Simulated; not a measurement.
## Band-structure calculation of PtSe₂

The run: band-structure calculation of PtSe₂ (slab, 6 atoms in the cell). Method and program: DFT PBEsol, scalar-relativistic, plane waves, PAW, no spin polarisation.

The structure derives from an entry of the Crystallography Open Database. It belongs to a series of runs on one base structure; here: bands of the relaxed slab.

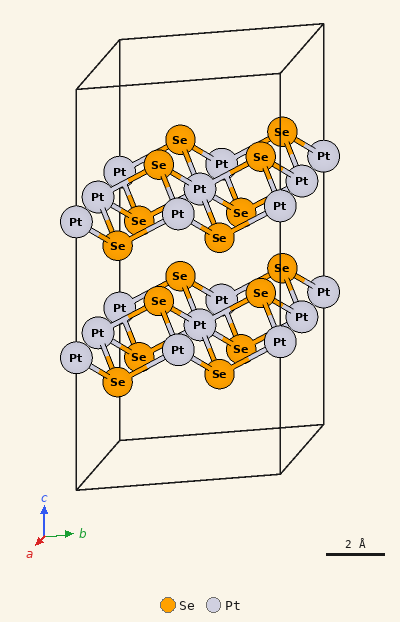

Figure 1. The structure (ball-and-stick view of the 2 × 2 repeat of the cell, with the vacuum cut short, seen slightly off an axis). Near neighbours in the crystal (not all of them lie inside the picture): Se has 3 Pt at 2.51 to 2.52 Å; Pt has 6 Se at 2.51 to 2.52 Å.

Results in brief

```csv
quantity,value
outcome,converged
electrons treated,100
free energy,−46466.7755 eV
"vacuum level above the Fermi level, top face",4.68 eV
"vacuum level above the Fermi level, bottom face",4.68 eV
Fermi energy,3.244 eV
gap on the k-point mesh,0.33 eV
gap on the band path,0.19 eV
vacuum level above the Fermi level (upper face),4.68 eV
largest force (length of the vector),0.006 eV/Å
hardware,"2 threads of Arm Neoverse V1, 24 GiB of memory available, shared host"
wall time,52 s (CPU time 1.7 min)
peak memory,0.79 GiB
```

Notes

Spin–orbit coupling is left out, which matters for Pt.

Input file
```yaml
crystal:
  lattice:
    - [3.7603063705, 0.0, 0.0]
    - [-1.8801531853, 3.2565208429, 0.0]
    - [0.0, 0.0, 22.3996971942]
  atoms:
    - { symbol: Se, position: [0.6666666667, 0.3333333333, 0.3339028242] }
    - { symbol: Pt, position: [0.0, 0.0, 0.3907526847] }
    - { symbol: Se, position: [0.3333333333, 0.6666666667, 0.4467010562] }
    - { symbol: Se, position: [0.6666666667, 0.3333333333, 0.5532989663] }
    - { symbol: Pt, position: [0.0, 0.0, 0.6092473338] }
    - { symbol: Se, position: [0.3333333333, 0.6666666667, 0.6660971348] }
basis:
  ecutwfc: 420
kpoints:
  mp_grid: { grid: [9, 9, 1] }
  band_path:
    path:
      - [0.5, 0, 0]
      - [0, 0, 0]
      - [0.3333333333333, 0.3333333333333, 0]
      - [0.5, 0, 0]
    npoints: 12
hamiltonian:
  xc: pbesol
scf:
  occupations: { method: gaussian, width: 0.1 }
  n_extra_bands: 18
output:
  forces: true
  eigenvalues: true
  populations: true
  fatbands: true
  write_density: true
  write_potential: true
  elf: true
  volumetric_format: npy
efield:
  axis: 3
  dipole_correction: true
  ramp_width: 0.04
```

Launched with:
```bash
dft run input.yaml --threads 2 --pin off --max-ram 4096MiB --backend cpu --events-out ev --progress --plain --runs-dir out
```

Output
```
scf.n_extra_bands = 18 over 50 filled bands (N_el = 100.0): the run solves 68 bands
Engine: dft, aarch64-unknown-linux-gnu
Pseudopotentials: kind: paw
Pseudopotential: Se, paw, valence charge 16, recommended cutoff 420 eV (normal), Se.paw
Pseudopotential: Pt, paw, valence charge 18, recommended cutoff 420 eV (normal), Pt.paw
Functional definition: PBEsol
  exchange = pbesol_x
  correlation = pbesol_c
Crystal: 6 atoms, lattice volume = 274.296 Å³
Basis set: ecut = 420 eV, 5391 PW (Γ), exchange–correlation on 54×54×300 points (8 copies of the dense FFT grid, shifted against one another)
Bands: 68, of which v1, the nominal top of the filled ones, is band 50 counted from 1 (49 counted from 0)
Symmetry: 6 space group operations
k-points: 12 of 81 (time reversal used)
Non-local potential: Se, projectors of the file, l = 0: 2, l = 1: 2, l = 2: 3, l = 3: 1
Non-local potential: Pt, projectors of the file, l = 0: 3, l = 1: 2, l = 2: 2, l = 3: 1
PAW form: soft (Blöchl's): semilocal exchange-correlation on the pseudo side does not see the compensation charge
PAW frozen core: Se, regenerated for the run's functional, and the local potential with it (the file was generated under x = pbe(κ = 0.804, μ = 0.2195149727645171), c = pbe(β = 0.06672455060314922))
PAW frozen core: Pt, regenerated for the run's functional, and the local potential with it (the file was generated under x = pbe(κ = 0.804, μ = 0.2195149727645171), c = pbe(β = 0.06672455060314922))
PAW one-centre angular grid: Se, 590 points (default); XC on 64 Gauss nodes
PAW one-centre angular grid: Pt, 590 points (default); XC on 64 Gauss nodes
Initial density: superposition of atomic densities (neutral atoms: chi_scale 0, normalization atom), corrected by the library's trained network
Initial wavefunctions: pseudopotential atomic-orbital guess
Functional: x = pbesol(κ = 0.804, μ = 0.12345679012345678), c = pbesol(β = 0.046)
SCF iter   1: F=—  HF=-46466.786444 eV  |F-HF|=—  |Δ(HF+E_count)|=         —  Δρ=3.03e-3  dr2=6.32e-2  ethr=1.77e-3  p=0.000 e·Å  D=2.04e-8 V/Å  ΔV_dip=-0.00 eV  dr2_dipole=6.66e-8  V_vac-E_F(+/−)=4.76/4.76 eV  ⟨swp⟩=7.5  Hψ=3496  notcnv=0  defer=76
efield: sawtooth ramp at fractional position 0.9800 (placed from the atoms, in the widest stretch of the axis that holds none; the zero of the levels goes with the place), width 0.0400; the density the first Hamiltonian is built on has a dipole p = 0.000 e·Å; the dipole correction subtracts the counter field D = 2.04e-8 V/Å, which shifts the + side's vacuum level by -0.00 eV against the − side's; the planar-averaged density in the ramp window peaks in size at 9.4e-6 e/Å³
preconditioner: auto → Resta (q_TF=auto, 2.306 Å⁻¹)  ε∞=2.6  [insulator: Δε(μ)=0.377 eV  Ē_g=11.638 eV  σ=0.100 eV  W_gap=0.99  n_scr=70 (ndim 8)  ℏωp=14.9 eV  f_vac=0.543  D(μ)=0.05/eV (n_scr^D=0)  ε∞_Penn≈2.6  vacuum switching on, ρ_ref=9.8e-3 e/Å³]
SCF iter   2: F=—  HF=-46466.782708 eV  |F-HF|=—  |Δ(HF+E_count)|=   3.74e-3  Δρ=2.29e-3  dr2=8.00e-2  ethr=6.32e-5  p=-0.000 e·Å  D=-5.50e-5 V/Å  ΔV_dip=0.00 eV  dr2_dipole=1.18e-6  V_vac-E_F(+/−)=4.63/4.63 eV  ⟨swp⟩=2.0  Hψ=1217  notcnv=0  defer=95
preconditioner: auto → LDOS  [insulator: Δε(μ)=0.308 eV  Ē_g=11.621 eV  σ=0.100 eV  W_gap=0.97  n_scr=70 (ndim 8)  ℏωp=14.9 eV  f_vac=0.543  D(μ)=0.17/eV (n_scr^D=2)  ε∞_Penn≈2.6  β→1.0]
SCF iter   3: F=—  HF=-46466.778148 eV  |F-HF|=—  |Δ(HF+E_count)|=   4.56e-3  Δρ=1.16e-3  dr2=1.61e-2  ethr=6.32e-5  p=0.000 e·Å  D=1.02e-5 V/Å  ΔV_dip=-0.00 eV  dr2_dipole=2.77e-8  V_vac-E_F(+/−)=4.70/4.70 eV  ⟨swp⟩=2.0  Hψ=959  notcnv=0  defer=95
SCF iter   4: F=—  HF=-46466.775526 eV  |F-HF|=—  |Δ(HF+E_count)|=   2.62e-3  Δρ=1.75e-4  dr2=2.37e-4  ethr=1.61e-5  p=-0.000 e·Å  D=-2.39e-6 V/Å  ΔV_dip=0.00 eV  dr2_dipole=1.67e-9  V_vac-E_F(+/−)=4.68/4.68 eV  ⟨swp⟩=2.0  Hψ=876  notcnv=0  defer=95
SCF iter   5: F=—  HF=-46466.775462 eV  |F-HF|=—  |Δ(HF+E_count)|=   6.36e-5  Δρ=5.30e-5  dr2=3.07e-5  ethr=2.37e-7  p=0.000 e·Å  D=7.57e-7 V/Å  ΔV_dip=-0.00 eV  dr2_dipole=1.09e-10  V_vac-E_F(+/−)=4.68/4.68 eV  ⟨swp⟩=2.1  Hψ=1129  notcnv=0  defer=95
SCF iter   6: F=—  HF=-46466.775497 eV  |F-HF|=—  |Δ(HF+E_count)|=   3.51e-5  Δρ=1.31e-5  dr2=6.80e-7  ethr=3.07e-8  p=-0.000 e·Å  D=-1.20e-6 V/Å  ΔV_dip=0.00 eV  dr2_dipole=2.72e-10  V_vac-E_F(+/−)=4.68/4.68 eV  ⟨swp⟩=2.2  Hψ=1097  notcnv=0  defer=118
SCF iter   7: F=-46466.775497 eV  HF=-46466.775497 eV  |F-HF|=7.12e-8  |Δ(HF+E_count)|=   1.60e-7  Δρ=3.17e-6  dr2=9.14e-8  ethr=1.00e-10  p=0.000 e·Å  D=1.05e-6 V/Å  ΔV_dip=-0.00 eV  dr2_dipole=2.45e-10  V_vac-E_F(+/−)=4.68/4.68 eV  ⟨swp⟩=21.9  Hψ=7714  notcnv=0
SCF 1 converged in 7 iterations: F = -46466.775497 eV  dr2 = 9.14e-8
  Residual-converged pass: ⟨swp⟩=1.1  Hψ=865  notcnv=0  max |occ|·‖R‖ = 7.1e-9 eV (tolerance 1.0e-8 eV)  dr2=9.14e-8  dr2_onsite=3.95e-9  max |Δocc| = 5.4e-14
  greatest PAW one-centre occupation: 1.000 electrons in one spin orbital (limit 2), on the Pt atom at site 4 (counted from 0), in its partial waves of l = 0
```

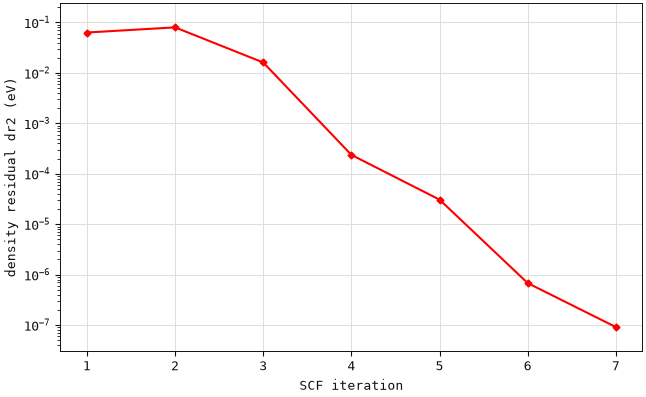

Figure 2. Convergence of the self-consistent field: density residual dr2 against the SCF iteration. The residual falls almost steadily, with no more than small rises.

```
NSCF: frozen V_eff on 37 k-points
efield: sawtooth ramp at fractional position 0.9800 (kept from the solve that this one continues, or follows in the run), width 0.0400; the density the first Hamiltonian is built on has a dipole p = 0.000 e·Å; the dipole correction subtracts the counter field D = 1.05e-6 V/Å, which shifts the + side's vacuum level by -0.00 eV against the − side's; the planar-averaged density in the ramp window peaks in size at 1.5e-6 e/Å³
SCF converged after 7 iterations
Free energy (F): -46466.775497 eV
Harris-Foulkes:  -46466.775497 eV  (|F-HF|=7.12e-8)
Internal energy: -46466.774953 eV  (E = F + TS)
E sigma→0 (E₀):  -46466.775225 eV
Entropy (-TS):   -0.000544 eV (-0.091 meV/atom)
Fermi energy:    3.243669 eV
Dipole field:    D = -0.000017 V/Å  (p = -0.000026 e·Å, saw-weighted, corrected)
Work function:   Φ+ = 4.6792 eV   Φ− = 4.6788 eV
Levels:          The Fermi level and band energies are counted from a zero that moves with the ramp; work functions are not
--- Per-component energies (eV) ---
  E_band       = -2921.533090
  E_kinetic    = 1747.844902
  E_local      = -107706.018191  (includes V_loc(G=0)·N_el)
  E_nonlocal   = -1962.262702
  E_hartree    = 52856.123003
  E_xc         = -933.456861
  E_vxc        = -996.498044  (∫ρ·V_xc dr)
  E_paw        = -26106.872037  (= ΣΔE_a)
  E_vpaw       = 283.230588  (= ΣTr[D̂ρ^β])
  E_aug_tail   = -0.002026  (compensation charges beyond the density's cutoff)
  E_efield     = 0.000000  (sawtooth field / dipole correction)
  E_vefield    = 0.000000  (∫n·V_field dr)
  E_ewald      = 35633.261194
  E_core_change = 4.607764  (= ΣΔE_core)
  E_smearing   = -0.000544  (= −TS)
  E_closure    = -0.000000  (closes the sum)
  Σ components = -46466.775497   (vs F -46466.775497, Δ=0.00e0)
--- Forces (eV/Å), atoms counted from 1 ---
  atom   1  Se    -0.00000000     0.00000000    -0.00153840
  atom   2  Pt     0.00000000    -0.00000000     0.00298731
  atom   3  Se     0.00000000    -0.00000000    -0.00626332
  atom   4  Se    -0.00000000     0.00000000     0.00626458
  atom   5  Pt    -0.00000000     0.00000000    -0.00300413
  atom   6  Se     0.00000000    -0.00000000     0.00155208
  max |Σ_I F_I| component: 1.88e-6 eV/Å
--- Band table (eV; the first three rows and the last of 12) ---
  k-point 0: bands = ["-96.3479", "-96.3479", "-50.5575", "-50.5575", "-50.5575", "-50.5575", "-50.4462", "-50.4462", "-45.4201", "-45.4201", "-45.4198", "-45.4198", "-45.3999", "-45.3999", "-45.3979", "-45.3979", "-45.3906", "-45.3901", "-45.2254", "-45.2254", "-45.2254", "-45.2254", "-45.1876", "-45.1876", "-45.1876", "-45.1876", "-45.1732", "-45.1732", "-12.3121", "-11.8775", "-10.3878", "-9.7627", "-3.4874", "-3.1798", "-3.1798", "-3.1399", "-3.1399", "-2.4708", "-0.7723", "-0.7723", "-0.7495", "-0.7495", "0.6116", "1.0531", "1.1988", "1.7822", "1.7822", "2.0796", "2.0796", "2.8180", "4.7880", "4.7880", "5.3031", "5.3031", "6.8462", "6.8838", "7.4429", "7.7049", "7.9114", "8.7753", "9.0165", "10.0324", "10.0324", "10.3316", "10.3454", "10.3454", "11.4809", "13.2237"]
  k-point 1: bands = ["-96.3479", "-96.3478", "-50.5585", "-50.5585", "-50.5578", "-50.5578", "-50.4462", "-50.4461", "-45.4201", "-45.4201", "-45.4198", "-45.4198", "-45.3999", "-45.3999", "-45.3980", "-45.3978", "-45.3906", "-45.3901", "-45.2254", "-45.2254", "-45.2254", "-45.2253", "-45.1877", "-45.1876", "-45.1876", "-45.1876", "-45.1732", "-45.1732", "-12.1806", "-11.7483", "-10.3797", "-9.8081", "-3.4890", "-3.1629", "-3.1028", "-3.0515", "-3.0499", "-2.3441", "-1.0046", "-0.9323", "-0.8879", "-0.8369", "0.4044", "0.4898", "1.1986", "1.7701", "1.7980", "2.0035", "2.0812", "3.0780", "4.1811", "4.5177", "4.5734", "5.1619", "7.3188", "7.4746", "7.8402", "8.1888", "8.2734", "8.7519", "9.1206", "9.8414", "10.0933", "10.3864", "10.7507", "11.0235", "11.4021", "12.1255"]
  k-point 2: bands = ["-96.3478", "-96.3478", "-50.5611", "-50.5611", "-50.5585", "-50.5585", "-50.4460", "-50.4460", "-45.4202", "-45.4201", "-45.4199", "-45.4196", "-45.3999", "-45.3999", "-45.3982", "-45.3976", "-45.3905", "-45.3901", "-45.2255", "-45.2255", "-45.2253", "-45.2252", "-45.1877", "-45.1877", "-45.1875", "-45.1875", "-45.1732", "-45.1731", "-11.8137", "-11.3935", "-10.3608", "-9.9303", "-3.5090", "-3.0684", "-2.9146", "-2.8335", "-2.6981", "-2.3140", "-1.7032", "-1.4642", "-1.0649", "-0.9694", "-0.1089", "-0.0217", "1.3291", "1.5172", "1.6266", "1.8705", "1.8964", "2.4129", "3.4107", "4.3138", "4.3336", "5.0024", "7.4772", "8.0364", "8.0615", "8.2935", "8.9922", "9.2782", "9.5653", "10.2001", "10.8536", "11.0493", "11.3179", "11.8392", "12.0044", "12.2365"]
  k-point 11: bands = ["-96.3477", "-96.3477", "-50.5638", "-50.5638", "-50.5638", "-50.5638", "-50.4456", "-50.4455", "-45.4202", "-45.4202", "-45.4201", "-45.4193", "-45.4008", "-45.3986", "-45.3986", "-45.3978", "-45.3901", "-45.3901", "-45.2255", "-45.2255", "-45.2252", "-45.2251", "-45.1880", "-45.1879", "-45.1873", "-45.1873", "-45.1730", "-45.1730", "-10.4958", "-10.4958", "-10.2549", "-10.2549", "-3.5687", "-3.1414", "-3.1414", "-3.1336", "-2.7549", "-2.7548", "-1.3920", "-1.3920", "-1.2790", "-1.2790", "-0.6381", "-0.4450", "-0.4239", "0.3638", "0.8467", "0.8467", "1.2646", "1.2646", "3.5238", "3.5238", "4.6693", "4.6693", "7.7571", "9.0066", "10.4145", "10.4145", "10.6189", "10.9418", "10.9460", "11.1720", "11.1720", "11.9122", "11.9122", "12.5244", "12.5244", "12.6047"]
--- Löwdin populations: 6 sites ---
  site symbol       q [e]
     0     Se     16.1768
     1     Pt     17.4775
     2     Se     16.1330
     3     Se     16.1330
     4     Pt     17.4775
     5     Se     16.1768
  spilling = 0.004253 (of n_electrons = 100.000000)
```

File populations.tsv
```
# site	symbol	l	j	q
# orbitals = lowdin
# n_electrons = 100.000000
# spilling = 0.004253
0	Se	0_4S	-	1.891480
0	Se	1_4P	-	4.285497
0	Se	2_3D	-	9.999853
1	Pt	0_5S	-	1.982896
1	Pt	0_6S	-	0.777246
1	Pt	1_5P	-	5.998113
1	Pt	2_5D	-	8.719249
2	Se	0_4S	-	1.887108
2	Se	1_4P	-	4.246064
2	Se	2_3D	-	9.999864
3	Se	0_4S	-	1.887108
3	Se	1_4P	-	4.246058
3	Se	2_3D	-	9.999864
4	Pt	0_5S	-	1.982896
4	Pt	0_6S	-	0.777246
4	Pt	1_5P	-	5.998113
4	Pt	2_5D	-	8.719248
5	Se	0_4S	-	1.891479
5	Se	1_4P	-	4.285507
5	Se	2_3D	-	9.999853
```

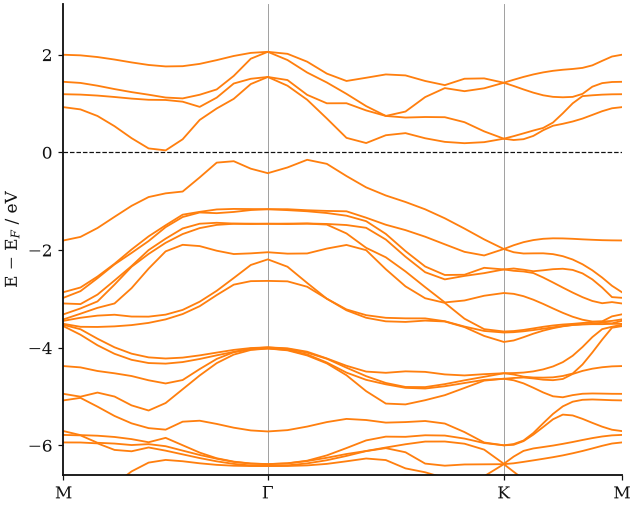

Figure 3. Band structure along M–Γ–K–M, with energies from the Fermi level. There is a gap of 0.19 eV on this path, indirect, from between Γ and K to between M and Γ.

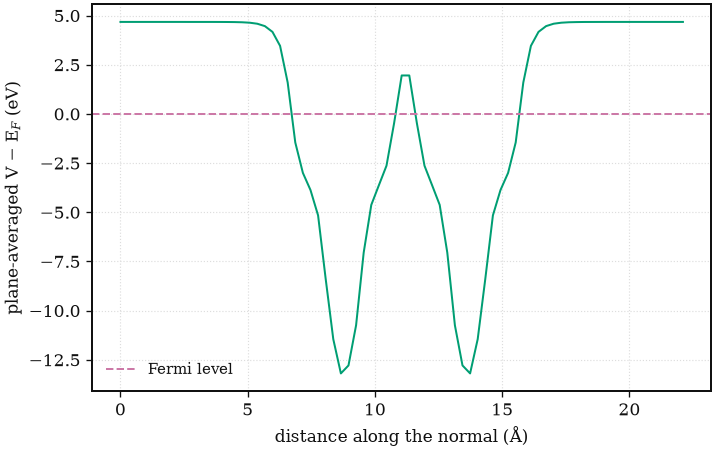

Figure 4. Plane average of the electrostatic potential energy of an electron across the cell, from the Fermi level. The vacuum level lies 4.68 eV above the Fermi level.

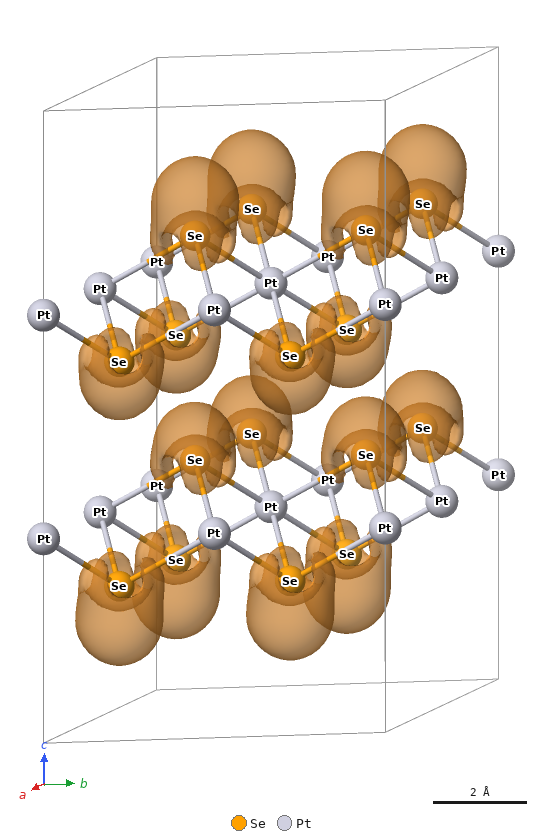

Figure 5. Isosurface of the ELF at 0.75 (orange), seen slightly off an axis. Core shells and regions of very low density are left out. Sticks mark near contacts. Counts are for one cell; the picture repeats the cell along the surface. Along the contacts the grid gives the following. Pt–Se (2.51 Å): the ELF is about 0.50 at the midpoint. The fields are those of the smooth PAW valence density.

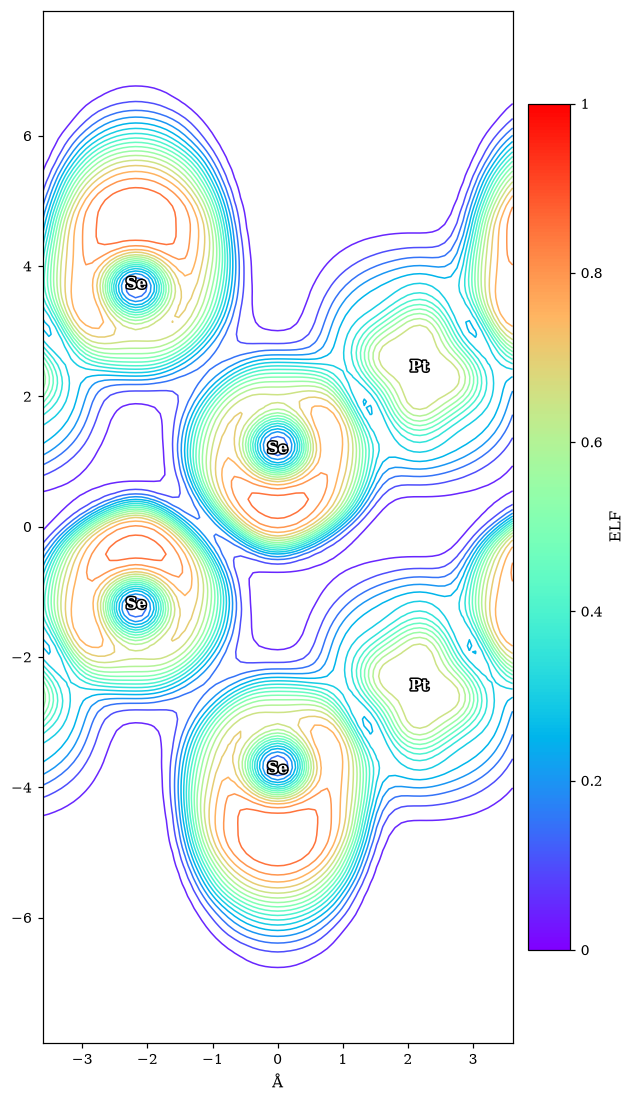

Figure 6. ELF on the (110) plane of the calculation cell, a cut from vacuum to vacuum. The plane passes through Se and Pt nuclei. Pt–Se (2.51 Å): the ELF is about 0.50 at the midpoint. The strong features right at Pt lie inside the PAW spheres (semicore, d or f shells) and say nothing about bonding.
